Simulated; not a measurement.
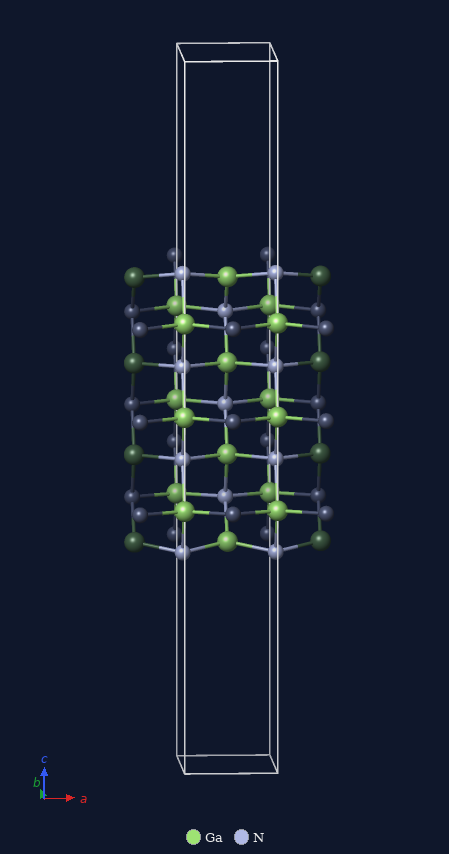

Shown here is a ball-and-stick view of the crystal, taken from the side at a slight tilt. The simulation cell is drawn as a box. Outside the box, the atoms bonded to those within are drawn, in fainter colours.

GaN, a = 3.18 Å, b = 4.50 Å, c = 24.54 Å, α = 90.00°, β = 90.00°, γ = 90.00°.

Calculation details: DFT PBEsol, scalar-relativistic, plane waves, PAW; plane-wave cutoff 420 eV, an 8×6×1 mesh of k-points, Gaussian smearing of 0.05 eV, no spin polarisation.

Is it conducting or gapped at this level?

A semiconductor at this level, with a gap of 1.56 eV on the k-mesh (the true edges may lie between mesh points, so the gap can be somewhat smaller).

The cell started as a structure based on an entry of the Materials Project, from which, or from its relaxed cell, a slab was cut. The atoms were relaxed in a fixed cell with DFT PBEsol, scalar-relativistic, plane waves, PAW.

Timing: the PBEsol relaxation behind this (14 atoms in its input) took 6.5 min (wall time) on one thread of Intel Xeon at 2.7 GHz, with a peak memory of 0.77 GiB. The host was shared with other jobs. The program was a development build.
